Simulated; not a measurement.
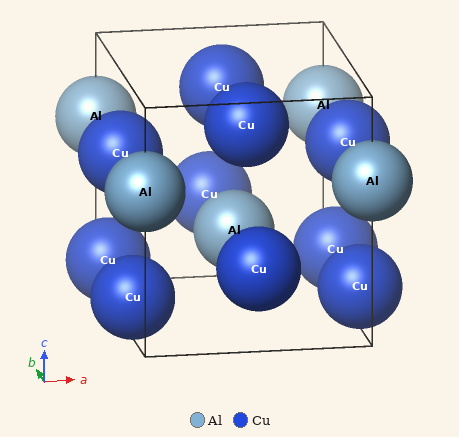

The image is a spheres-only drawing of a crystal, viewed slightly off an axis. The wireframe shows the simulation cell.

Input for the calculation:
```yaml
crystal:
  lattice:
    - [4.0503716077, 0.0, 0.0]
    - [0.0, 4.9647715176, 0.0]
    - [0.0, 0.0, 4.5398109851]
  atoms:
    - { symbol: Al, position: [0.0, 0.0, 0.664228416] }
    - { symbol: Al, position: [0.5, 0.5, 0.335771584] }
    - { symbol: Cu, position: [0.0, 0.5, 0.6680840759] }
    - { symbol: Cu, position: [0.5, 0.0, 0.3319159241] }
    - { symbol: Cu, position: [0.0, 0.251018889, 0.1639074279] }
    - { symbol: Cu, position: [0.0, 0.748981111, 0.1639074279] }
    - { symbol: Cu, position: [0.5, 0.248981111, 0.8360925721] }
    - { symbol: Cu, position: [0.5, 0.751018889, 0.8360925721] }
basis:
  ecutwfc: 420
kpoints:
  mp_grid: { grid: [10, 8, 10] }
hamiltonian:
  xc: pbesol
scf:
  occupations: { method: gaussian, width: 0.15 }
output:
  forces: true
  stress: true
  eigenvalues: true
```
Run as:
```sh
dft run input.yaml --threads 2 --pin off --max-ram 5120MiB --backend cpu --events-out ev --progress --plain --runs-dir out
```

The calculation used DFT PBEsol, scalar-relativistic, plane waves, PAW, with a cutoff energy of 420 eV, 10×8×10 k-mesh, Gaussian smearing of 0.15 eV, no spin polarisation.

> Classify it as metallic or gapped, with the value.

No gap: in this calculation bands cross the Fermi level.

> Under what pressure is the structure?

The computed pressure is 8.2 GPa (compressed: it would expand). The stress isn't hydrostatic: its largest component is 11.1 GPa in size.

The initial geometry was a structure listed in the Materials Project. The cell was then strained or its atoms displaced on purpose. The program was used for an electronic-structure calculation on it.

At this level of theory the cell isn't at rest (compressed, at 8 GPa), so its distances can differ from those at equilibrium, the more so the softer the solid.

The PBEsol single point behind this (8 atoms in its input) took 23 s of wall time on 2 threads of Intel Xeon Platinum 8375C (Ice Lake), with a peak memory of 1.1 GiB. The host was shared, so the time is rough. The program was a development build.
